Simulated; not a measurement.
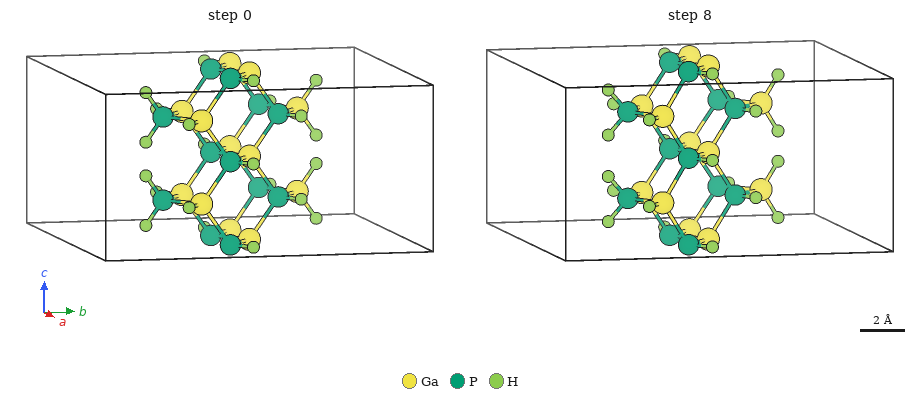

The structure of a wire of composition GaPH2 before (left) and after (right) a relaxation, at one scale.

A ball-and-stick model of the 2 repeat of the cell, with the vacuum cut short, seen slightly off an axis.

Case: wire along [1 1 0], 10 atoms a period, capped with H.

Theory: DFT PBE, scalar-relativistic, plane waves, PAW.

The input:
```yaml
crystal:
  lattice:
    - [17.4, 0.0, 0.0]
    - [0.0, 17.9, 0.0]
    - [0.0, 0.0, 3.8926748904]
  atoms:
    - { symbol: Ga, position: [0.5559292369, 0.5360241862, 0.0] }
    - { symbol: P, position: [0.5559292369, 0.6129106893, 0.5] }
    - { symbol: P, position: [0.5559292369, 0.3053646768, 0.5] }
    - { symbol: Ga, position: [0.4440707631, 0.6897971924, 0.5] }
    - { symbol: Ga, position: [0.4440707631, 0.3822511799, 0.5] }
    - { symbol: P, position: [0.6677877108, 0.4591376831, 0.0] }
    - { symbol: Ga, position: [0.6677877108, 0.3822511799, 0.5] }
    - { symbol: P, position: [0.4440707631, 0.4591376831, 0.0] }
    - { symbol: Ga, position: [0.3322122892, 0.5360241862, 0.0] }
    - { symbol: P, position: [0.3322122892, 0.6129106893, 0.5] }
    - { symbol: H, position: [0.6225628659, 0.6587116604, 0.5] }
    - { symbol: H, position: [0.5559292369, 0.2595637057, 0.2021520734] }
    - { symbol: H, position: [0.5559292369, 0.2595637057, 0.7978479266] }
    - { symbol: H, position: [0.4440707631, 0.7404362943, 0.8293107357] }
    - { symbol: H, position: [0.4440707631, 0.7404362943, 0.1706892643] }
    - { symbol: H, position: [0.3703983704, 0.3316120781, 0.5] }
    - { symbol: H, position: [0.7344213398, 0.5049386541, 0.0] }
    - { symbol: H, position: [0.7414601034, 0.3316120781, 0.5] }
    - { symbol: H, position: [0.2585398966, 0.4853850844, 0.0] }
    - { symbol: H, position: [0.2655786602, 0.6587116604, 0.5] }
basis:
  ecutwfc: 420
kpoints:
  mp_grid: { grid: [1, 1, 9] }
hamiltonian:
  xc: pbe
scf:
  occupations: { method: gaussian, width: 0.05 }
output:
  forces: true
  stress: true
  eigenvalues: true
  populations: true
  write_density: true
  write_potential: true
  elf: true
  volumetric_format: npy
relax:
  adjacent_minimum: "off"
  f_tol: 0.02
  max_steps: 45
  cell: { fix: [a, b, alpha, beta, gamma], stress_tol: 0.03 }
```

Run as
```bash
dft run input.yaml --threads 4 --pin off --max-ram 11264MiB --backend cpu --events-out ev --progress --plain --runs-dir out
```

Q: What changed between the two?

A: H11 moves most relative to the structure's centre: 0.25 Å. By element the largest moves are H 0.25 Å, P 0.23 Å, Ga 0.20 Å. Along the periodic axis the drawn cell goes c 7.785 → 8.096 Å (+4.0 %). Among the contacts that change: P3–Ga5 2.384 → 2.459 Å, P2–Ga4 2.384 → 2.447 Å, Ga9–P10 2.384 → 2.422 Å, Ga4–H14 1.570 → 1.535 Å. Bond angles that change, for instance: P2–Ga4–P10 109.5° → 94.8°, H12–P3–H13 109.5° → 96.0°, Ga5–P3–Ga7 109.5° → 122.6°. After 7 accepted moves (8 points after the start) the energy has fallen by 0.801 eV per cell of the calculation. Largest force component: 1.3 eV/Å at the start, 0.0053 eV/Å at the end. At 1 point the geometry stayed and the basis and grid were re-selected for the new cell (energy shift of 8.2 meV per cell of the calculation at most each time).

Cost: the PBE cell relaxation behind this (20 atoms in its input) took 2.4 min of wall time on 4 threads of Arm Neoverse V2, with a peak memory of 2.1 GiB. The host was shared, so the time is rough. The program was a development build.
